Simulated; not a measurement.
## Electronic structure of Ba₆Ti₅VO₁₈ (cell with a defect) in real space

```cif
data_structure
_symmetry_space_group_name_H-M 'P 1'
_symmetry_Int_Tables_number 1
_cell_length_a 7.0554
_cell_length_b 7.0554
_cell_length_c 9.1483
_cell_angle_alpha 74.730
_cell_angle_beta 74.730
_cell_angle_gamma 68.533
_cell_volume 401.70
loop_
_atom_site_label
_atom_site_type_symbol
_atom_site_fract_x
_atom_site_fract_y
_atom_site_fract_z
_atom_site_occupancy
Ba1 Ba 0.33029 0.32872 0.66639 1
Ba2 Ba 0.15931 0.16276 0.33657 1
Ba3 Ba 0.99744 0.99490 0.00079 1
Ba4 Ba 0.82872 0.83029 0.66639 1
Ba5 Ba 0.66276 0.65931 0.33657 1
Ba6 Ba 0.49490 0.49744 0.00079 1
V1 V 0.82222 0.32222 0.66941 1
Ti1 Ti 0.65436 0.15436 0.33385 1
Ti2 Ti 0.48481 0.98481 0.00617 1
Ti3 Ti 0.32055 0.82055 0.66552 1
Ti4 Ti 0.15283 0.65283 0.33623 1
Ti5 Ti 0.98818 0.48818 0.99915 1
O1 O 0.68737 0.18737 0.82239 1
O2 O 0.51066 0.01066 0.49418 1
O3 O 0.34200 0.84200 0.16233 1
O4 O 0.17736 0.67736 0.82813 1
O5 O 0.00849 0.50849 0.49753 1
O6 O 0.84420 0.34420 0.15937 1
O7 O 0.75938 0.25938 0.50515 1
O8 O 0.59103 0.09103 0.17085 1
O9 O 0.42623 0.92623 0.84021 1
O10 O 0.25548 0.75548 0.50388 1
O11 O 0.09003 0.59003 0.17335 1
O12 O 0.92490 0.42490 0.83702 1
O13 O 0.58963 0.59183 0.66261 1
O14 O 0.42331 0.42366 0.33232 1
O15 O 0.26061 0.25777 0.99896 1
O16 O 0.09183 0.08963 0.66261 1
O17 O 0.92366 0.92331 0.33232 1
O18 O 0.75777 0.76061 0.99896 1
```

Spin-polarised.

The calculation used DFT PBE, scalar-relativistic, plane waves, PAW.

Core electrons are frozen (PAW), and the valence fields are smoothed inside the atomic spheres.

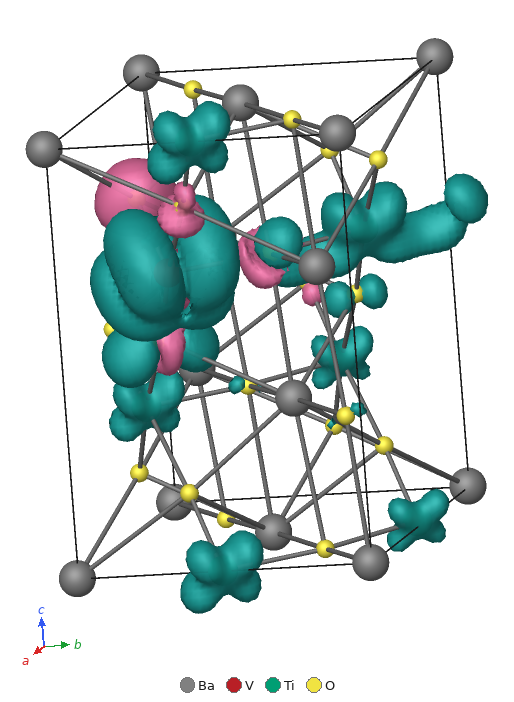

Figure 1. Isosurfaces of the magnetisation density (up minus down) at +0.005 (teal) and −0.005 e/Å³ (pink), seen slightly off an axis. Sticks mark near contacts.

Question: Describe the spin distribution.

Answer: The spin density sits on V: +0.6 μB in one cell of 30 atoms: a single local moment. The cell of the calculation (30 atoms) carries 1.0 μB of net spin moment.

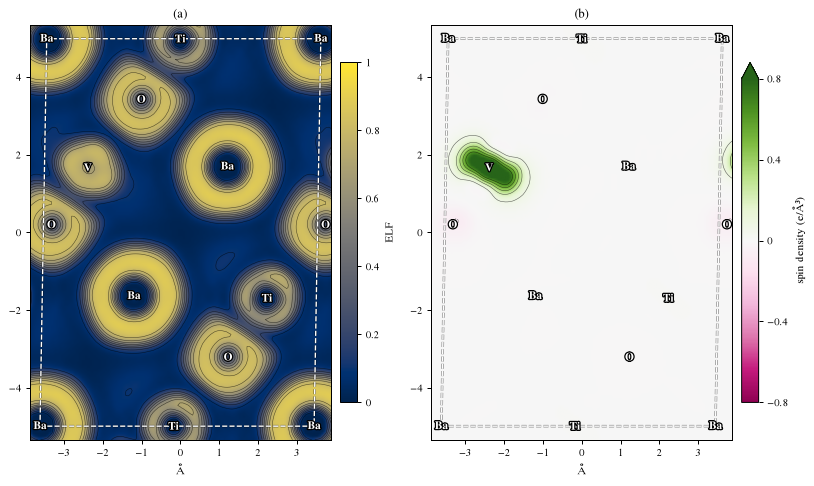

Figure 2. (a) ELF; (b) magnetisation density (up minus down) on the (101) plane of the calculation cell.

Question: Read the bonding off the picture.

Answer: The plane passes through Ba, V, Ti and O nuclei.
V–O (1.74 Å): the ELF peaks at about 0.80 in the valence shell of O, 0.5 Å from its nucleus, and is about 0.30 at the midpoint: no shared electron pair shows on this line.
Ti–O (1.82 Å): the ELF peaks at about 0.80 in the valence shell of O, 0.6 Å from its nucleus, and is about 0.25 at the midpoint; no localised pair shows between them.
Ti–O (1.85 Å): the ELF peaks at about 0.80 in the valence shell of O, 0.6 Å from its nucleus, and is about 0.25 at the midpoint: no shared electron pair shows on this line.
The features right at Ba, V and Ti lie inside the PAW spheres, where the map follows smoothed inner orbitals and isn't to be read closely.

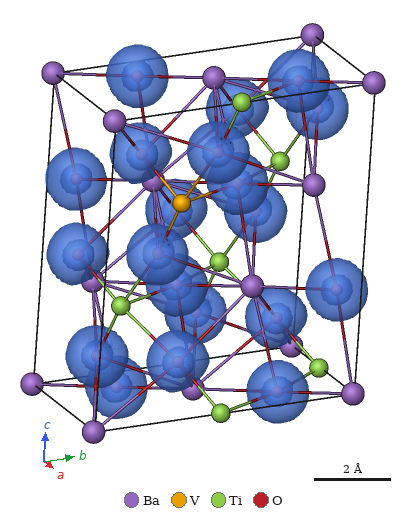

Figure 3. Isosurface of the electron localisation function at 0.75 (blue), seen slightly off an axis. Only the valence region is drawn (cores and ρ < 0.01 e/Å³ removed). Sticks mark near contacts.

Question: Identify the bonds, lone pairs and shells in this picture.

Answer: The surface consists of 18 regions wrapped around O (the valence shell of each), counted in one cell of 30 atoms. Any copies at cell faces, edges or corners count once.

Question: Metal or insulator at this level of theory?

Answer: It is gapped, with a Kohn–Sham gap of 0.35 eV on the k-point mesh (the band edges may lie off the mesh, which would make the gap smaller).

Run time: the PBE relaxation behind this (30 atoms in its input) took 3.8 min of wall time on 8 threads of Arm Neoverse V1, with a peak memory of 2 GiB. The command was `dft run input.yaml --threads 8 --pin off --max-ram 16384MiB --backend cpu --events-out ev --progress --plain --runs-dir out`. The host was shared, so the time is rough. The program was a development build.
